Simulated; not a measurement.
**GaN: one change and its effect**

System: GaN (P6₃mc, 4 atoms in the cell).
Method of run A: Kohn-Sham DFT of a periodic cell, RPBE with D3(BJ), built-in PAW, no spin polarisation.

The structure derives from an entry of the Crystallography Open Database. Text and figures count atoms from 1; the logs count them from 0 in places.

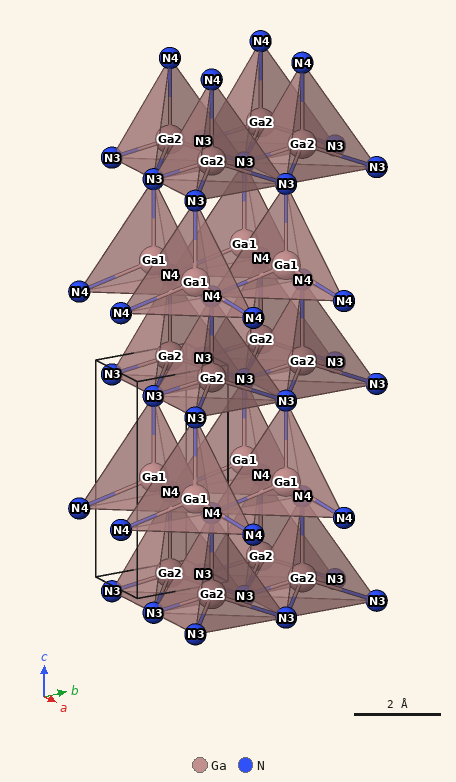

The starting structure (polyhedral view of the cell of the calculation, repeated 2 × 2 × 2, seen slightly off an axis; polyhedra are completed across the faces of the cell; atoms are numbered from 1 in the order of the input).

**Input file, run A**
```yaml
crystal:
  lattice:
    - [3.18, 0.0, 0.0]
    - [-1.59, 2.753960784, 0.0]
    - [0.0, 0.0, 5.166]
  atoms:
    - { symbol: Ga, position: [0.6666666667, 0.3333333333, 0.5] }
    - { symbol: Ga, position: [0.3333333333, 0.6666666667, 0.0] }
    - { symbol: "N", position: [0.6666666667, 0.3333333333, 0.875] }
    - { symbol: "N", position: [0.3333333333, 0.6666666667, 0.375] }
hamiltonian:
  xc: rpbe
  pseudopotentials: { kind: paw }
  dispersion: d3bj
kpoints:
  mp_grid: { grid: [10, 10, 5] }
scf:
  occupations: { method: fermi_dirac, width: 0.05 }
output:
  forces: true
  stress: true
relax:
  f_tol: 0.01
  max_steps: 40
  cell: { stress_tol: 0.05 }
```

Command:
```bash
dft run input.yaml --threads 2 --pin off --max-ram 5632MiB --backend cpu --events-out ev --progress --plain --runs-dir out
```

Hardware: 2 threads of Intel Xeon @ 2.50GHz (Skylake/Cascade Lake), 189 GiB of memory available, shared host.

**Output, shortened to warnings, some set-up lines, iterations and results (run A)**
```
Basis set: ecut = 420 eV, 881 PW (Γ), exchange–correlation on 48×48×72 points (8 copies of the dense FFT grid, shifted against one another)
Symmetry: 12 space group operations
k-points: 42 of 500 (time reversal used)
Initial density: superposition of atomic densities (neutral atoms: chi_scale 0, normalization atom), corrected by the library's trained network
[...]
SCF iter   1: F=—  HF=-8354.396353 eV  |F-HF|=—  |Δ(HF+E_count)|=         —  Δρ=3.83e-3  dr2=3.12e-3  ethr=1.77e-3  ⟨swp⟩=5.0  Hψ=3708  notcnv=0
SCF iter   2: F=—  HF=-8354.395631 eV  |F-HF|=—  |Δ(HF+E_count)|=   7.22e-4  Δρ=1.57e-3  dr2=6.80e-4  ethr=8.66e-6  ⟨swp⟩=2.0  Hψ=1977  notcnv=0
SCF iter   3: F=—  HF=-8354.395642 eV  |F-HF|=—  |Δ(HF+E_count)|=   1.06e-5  Δρ=9.77e-4  dr2=2.05e-4  ethr=1.89e-6  ⟨swp⟩=2.0  Hψ=1604  notcnv=0
SCF iter   4: F=—  HF=-8354.395699 eV  |F-HF|=—  |Δ(HF+E_count)|=   5.77e-5  Δρ=1.62e-4  dr2=1.60e-5  ethr=5.70e-7  ⟨swp⟩=2.9  Hψ=1695  notcnv=0
SCF iter   5: F=—  HF=-8354.395693 eV  |F-HF|=—  |Δ(HF+E_count)|=   5.86e-6  Δρ=7.19e-5  dr2=1.86e-6  ethr=4.43e-8  ⟨swp⟩=2.0  Hψ=1288  notcnv=0
[... 48 lines ...]
SCF iter   3: F=—  HF=-8354.448127 eV  |F-HF|=—  |Δ(HF+E_count)|=   2.78e-9  Δρ=2.18e-6  dr2=1.49e-9  ethr=9.70e-12  ⟨swp⟩=2.2  Hψ=1600  notcnv=0
SCF iter   4: F=—  HF=-8354.448127 eV  |F-HF|=—  |Δ(HF+E_count)|=   3.14e-9  Δρ=6.05e-7  dr2=1.44e-10  ethr=4.14e-12  ⟨swp⟩=2.1  Hψ=1555  notcnv=0
SCF iter   5: F=-8354.448127 eV  HF=-8354.448127 eV  |F-HF|=7.28e-12  |Δ(HF+E_count)|=  3.13e-10  Δρ=1.20e-7  dr2=8.32e-12  ethr=1.00e-12  ⟨swp⟩=4.0  Hψ=3361  notcnv=0
SCF 8 converged in 5 iterations: F = -8354.448127 eV  dr2 = 8.32e-12
relax step   8: F+E_penalty+E_count = -8354.44812675 eV  Δ(F+E_penalty+E_count) = +8.548e-5 eV  max|allowed force component| = 1.324e-4 eV/Å  Δτ_max = 0.0000 Å  P = -0.003 …
basis re-selected at this cell: Δ(F+E_penalty+E_count) = +8.548e-5 eV, ΔP = -0.001 GPa vs the last step (what re-selecting the basis moved, of the pressure what is left beyond the Pulay correction that the steps carried, after the strain that the cell walked since its last selection, with what the …
SCF converged after 5 iterations
Free energy (F): -8354.448127 eV
Harris-Foulkes:  -8354.448127 eV  (|F-HF|=7.28e-12)
Internal energy: -8354.448127 eV  (E = F + TS)
E sigma→0 (E₀):  -8354.448127 eV
Fermi energy:    11.839379 eV
--- Per-component energies (eV) ---
  E_band       = 21.062081
  E_kinetic    = 499.330712
  E_local      = -3820.878996  (includes V_loc(G=0)·N_el)
  E_nonlocal   = 947.422740
  E_hartree    = 1768.186282
  E_xc         = -259.820790
  E_vxc        = -270.492705  (∫ρ·V_xc dr)
  E_paw        = -4254.008555  (= ΣΔE_a)
  E_vpaw       = -870.692177  (= ΣTr[D̂ρ^β])
  E_aug_tail   = 0.000049  (compensation charges beyond the density's cutoff)
  E_ewald      = -3229.571881
  E_disp       = -4.822967  (pairwise vdW)
  E_core_change = -0.284721  (= ΣΔE_core)
  E_smearing   = -0.000000  (= −TS)
  E_closure    = -0.000000  (closes the sum)
  Σ components = -8354.448127   (vs F -8354.448127, Δ=0.00e0)
--- Forces (eV/Å), atoms counted from 1 ---
  atom   1  Ga     0.00000000    -0.00000000    -0.00013262
  atom   2  Ga    -0.00000000     0.00000000    -0.00013262
  atom   3  N      0.00000000    -0.00000000     0.00013213
  atom   4  N     -0.00000000     0.00000000     0.00013213
  max |Σ_I F_I| component: 9.80e-7 eV/Å
--- Stress (GPa, compression-positive) ---
       -0.002819       0.000000       0.000000
       -0.000000      -0.002819       0.000000
        0.000000       0.000000      -0.003137
  P = ⅓ Tr σ = -0.0029 GPa (-0.029 kbar)
--- Relaxed structure (6 steps of the walk, 6 accepted, 2 SCFs on fresh bases) ---
  F+E_penalty+E_count = -8354.44812675 eV   max|allowed force component| = 1.324e-4 eV/Å   (the final SCF, on the basis selected at the relaxed cell)
  cell:  # Å, volume = 43.3456 Å³
    - [3.133852676306065, 8.538970211285567e-19, -1.1471390042548848e-17]
    - [-1.5669263381530325, 2.7139960293989036, 5.735695021274419e-18]
    - [-1.8635597786219706e-17, -7.48080258716573e-33, 5.096323392099561]
  atoms:
[...]
```

The input of run B differs as follows (lines with − go, lines with + come):
```diff
-  dispersion: d3bj
```

How does run B compare with run A?

The total energies belong to different models, so their difference says nothing on which is more stable or more accurate. The volume per atom goes from 10.84 to 12.04 Å³. The SCF takes 46 iterations over all geometry steps against 42.

**Output, shortened to warnings, some set-up lines, iterations and results (run B)**
```
Basis set: ecut = 420 eV, 881 PW (Γ), exchange–correlation on 48×48×72 points (8 copies of the dense FFT grid, shifted against one another)
Symmetry: 12 space group operations
k-points: 42 of 500 (time reversal used)
Initial density: superposition of atomic densities (neutral atoms: chi_scale 0, normalization atom), corrected by the library's trained network
[...]
SCF iter   1: F=—  HF=-8349.816469 eV  |F-HF|=—  |Δ(HF+E_count)|=         —  Δρ=3.83e-3  dr2=3.12e-3  ethr=1.77e-3  ⟨swp⟩=5.0  Hψ=3708  notcnv=0
SCF iter   2: F=—  HF=-8349.815746 eV  |F-HF|=—  |Δ(HF+E_count)|=   7.22e-4  Δρ=1.57e-3  dr2=6.80e-4  ethr=8.66e-6  ⟨swp⟩=2.0  Hψ=1977  notcnv=0
SCF iter   3: F=—  HF=-8349.815757 eV  |F-HF|=—  |Δ(HF+E_count)|=   1.06e-5  Δρ=9.77e-4  dr2=2.05e-4  ethr=1.89e-6  ⟨swp⟩=2.0  Hψ=1604  notcnv=0
SCF iter   4: F=—  HF=-8349.815815 eV  |F-HF|=—  |Δ(HF+E_count)|=   5.77e-5  Δρ=1.62e-4  dr2=1.60e-5  ethr=5.70e-7  ⟨swp⟩=2.9  Hψ=1695  notcnv=0
SCF iter   5: F=—  HF=-8349.815809 eV  |F-HF|=—  |Δ(HF+E_count)|=   5.86e-6  Δρ=7.19e-5  dr2=1.86e-6  ethr=4.43e-8  ⟨swp⟩=2.0  Hψ=1288  notcnv=0
[... 52 lines ...]
SCF iter   3: F=—  HF=-8349.916239 eV  |F-HF|=—  |Δ(HF+E_count)|=   4.62e-8  Δρ=4.68e-6  dr2=7.10e-9  ethr=5.20e-11  ⟨swp⟩=2.8  Hψ=1804  notcnv=0
SCF iter   4: F=—  HF=-8349.916239 eV  |F-HF|=—  |Δ(HF+E_count)|=   2.58e-8  Δρ=9.15e-7  dr2=3.73e-10  ethr=1.97e-11  ⟨swp⟩=2.1  Hψ=1677  notcnv=0
SCF iter   5: F=-8349.916239 eV  HF=-8349.916239 eV  |F-HF|=1.64e-11  |Δ(HF+E_count)|=   1.50e-9  Δρ=1.86e-7  dr2=1.17e-11  ethr=1.00e-12  ⟨swp⟩=3.0  Hψ=3874  notcnv=0
SCF 8 converged in 5 iterations: F = -8349.916239 eV  dr2 = 1.17e-11
relax step   8: F+E_penalty+E_count = -8349.91623873 eV  Δ(F+E_penalty+E_count) = -2.534e-4 eV  max|allowed force component| = 5.809e-5 eV/Å  Δτ_max = 0.0000 Å  P = +0.012 …
basis re-selected at this cell: Δ(F+E_penalty+E_count) = -2.534e-4 eV, ΔP = +0.003 GPa vs the last step (what re-selecting the basis moved, of the pressure what is left beyond the Pulay correction that the steps carried, after the strain that the cell walked since its last selection, with what the …
SCF converged after 5 iterations
Free energy (F): -8349.916239 eV
Harris-Foulkes:  -8349.916239 eV  (|F-HF|=1.64e-11)
Internal energy: -8349.916239 eV  (E = F + TS)
E sigma→0 (E₀):  -8349.916239 eV
Fermi energy:    9.902693 eV
--- Per-component energies (eV) ---
  E_band       = -30.066230
  E_kinetic    = 490.537602
  E_local      = -3985.723005  (includes V_loc(G=0)·N_el)
  E_nonlocal   = 946.905785
  E_hartree    = 1828.528974
  E_xc         = -256.657815
  E_vxc        = -266.203160  (∫ρ·V_xc dr)
  E_paw        = -4254.732986  (= ΣΔE_a)
  E_vpaw       = -872.641681  (= ΣTr[D̂ρ^β])
  E_aug_tail   = 0.000144  (compensation charges beyond the density's cutoff)
  E_ewald      = -3118.490217
  E_core_change = -0.284721  (= ΣΔE_core)
  E_smearing   = -0.000000  (= −TS)
  E_closure    = -0.000000  (closes the sum)
  Σ components = -8349.916239   (vs F -8349.916239, Δ=0.00e0)
--- Forces (eV/Å), atoms counted from 1 ---
  atom   1  Ga     0.00000000    -0.00000000     0.00005742
  atom   2  Ga     0.00000000     0.00000000     0.00005742
  atom   3  N      0.00000000     0.00000000    -0.00005877
  atom   4  N      0.00000000     0.00000000    -0.00005877
  max |Σ_I F_I| component: 2.70e-6 eV/Å
--- Stress (GPa, compression-positive) ---
        0.012578       0.000000      -0.000000
       -0.000000       0.012578       0.000000
       -0.000000       0.000000       0.011571
  P = ⅓ Tr σ = 0.0122 GPa (0.122 kbar)
--- Relaxed structure (6 steps of the walk, 6 accepted, 2 SCFs on fresh bases) ---
  F+E_penalty+E_count = -8349.91623873 eV   max|allowed force component| = 5.809e-5 eV/Å   (the final SCF, on the basis selected at the relaxed cell)
  cell:  # Å, volume = 48.1459 Å³
    - [3.24400795784506, -1.18438514301576e-18, 1.7518832939125894e-17]
    - [-1.62200397892253, 2.8093933015727, -8.759416469562948e-18]
    - [2.845983992581493e-17, -1.3612035811794561e-33, 5.28280673498648]
  atoms:
    - { symbol: Ga, position: [0.6666666666666666, 0.3333333333333333, 0.49905385362519744] }
[...]
```

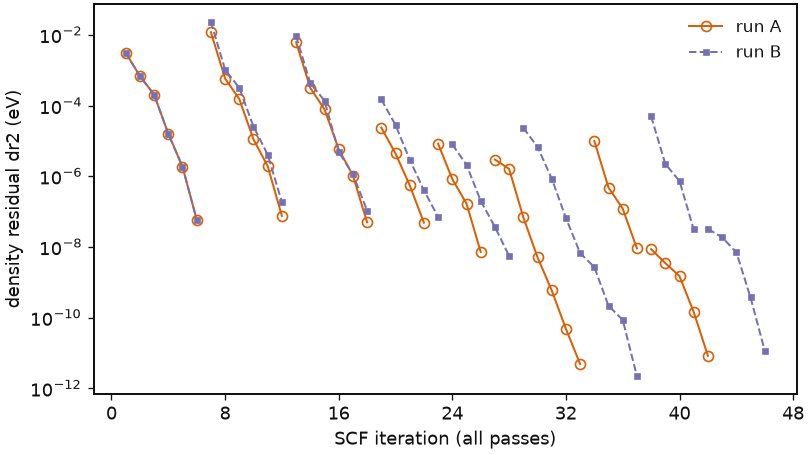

Convergence of the two runs: density residual dr2 against the SCF iteration. A break in a curve parts two SCF passes. Run A takes 42 iterations in all, and run B takes 46.

**The two runs side by side**

| quantity | run A | run B |
| --- | --- | --- |
| outcome | converged | converged |
| free energy per atom (eV) | −2088.6120 | −2087.4791 |
| pressure (GPa) | 0.00 | 0.01 |
| volume per atom (Å³) | 10.84 | 12.04 |
| largest force (eV/Å) | 0.000 | 0.000 |
| SCF iterations | 42 | 46 |
| irreducible k-points | 42 | 42 |
| wall time (shared host) | 30 s | 35 s |

For both runs: Points of doubt noted for this run: forces on files of another functional.
